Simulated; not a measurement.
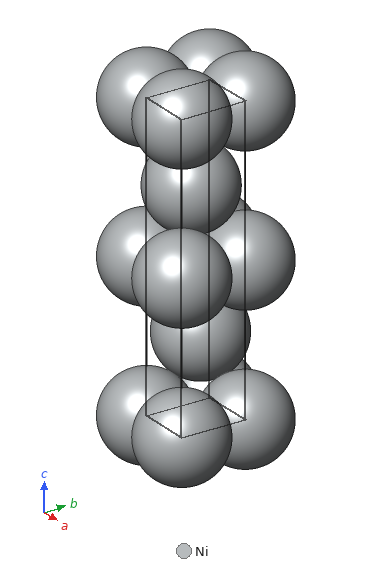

An orthographic space-filling view of the structure, slightly off an axis. The outline marks the conventional unit cell.

- The element is nickel.
- The symmetry is that of P6_3/mmc (No. 194), on a primitive hexagonal lattice.
- In terms of structure types, this is double hexagonal close-packed (α-La type).
- The cell holds four atoms.
- The coordination shell of Ni holds twelve Ni.

The initial geometry was a structure listed in the Materials Project, with elements exchanged, so it need not be a known form of the compound. Atoms and cell were optimised with DFT PBEsol, scalar-relativistic, plane waves, PAW.

Time and hardware: the PBEsol cell relaxation behind this took 2.7 min (wall time) on one thread of Intel Xeon at 2.7 GHz. Shared host; development build.
